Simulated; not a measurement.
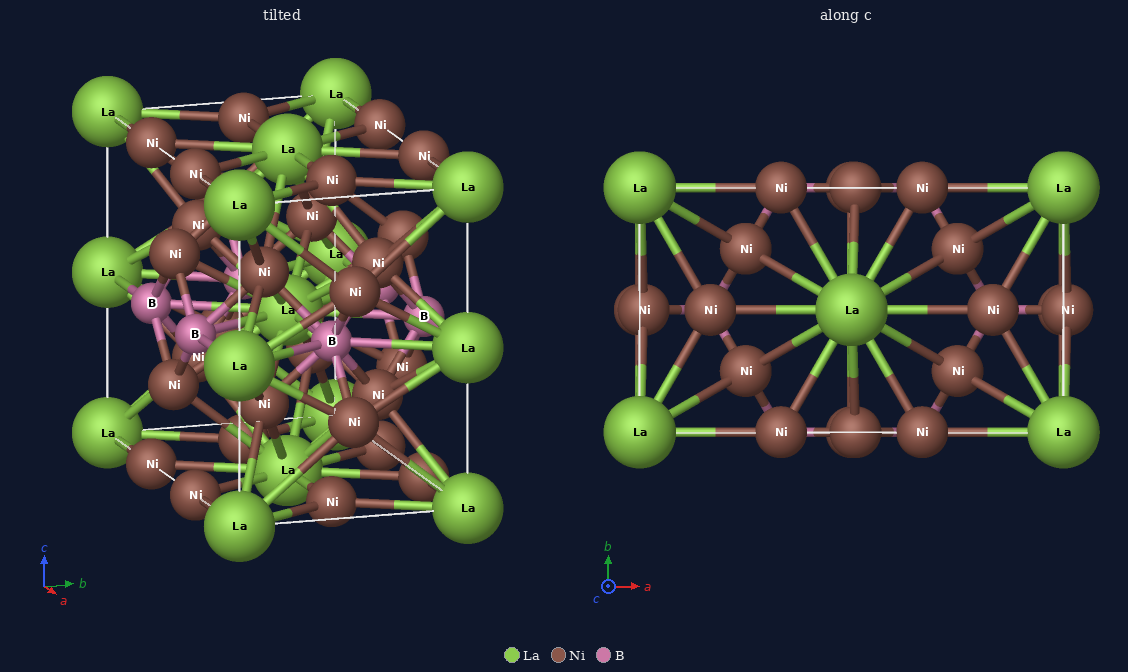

Drawn in the ball-and-stick manner and seen slightly off an axis and along the c axis. The wireframe shows the conventional unit cell.

The composition is LaNi4B.

> Describe the environment of the B atoms.

Six Ni and three La.

> In how many dimensions do the bonds extend?

The bonds build a three-dimensional framework.

It goes back to a structure as deposited in the Crystallography Open Database. The cell was then strained or its atoms displaced on purpose. It was run through an electronic-structure code as a DFT input.

At this level of theory the cell isn't at rest (force components up to 0.9 eV/Å), so its distances can differ from those at equilibrium, the more so the softer the solid.

Time and hardware: the PBE single point behind this (12 atoms in its input) took 58 s on 4 threads of Intel Xeon 6975P-C (Granite Rapids), with a peak memory of 1.4 GiB. The host was shared with other jobs. The program was a development build.
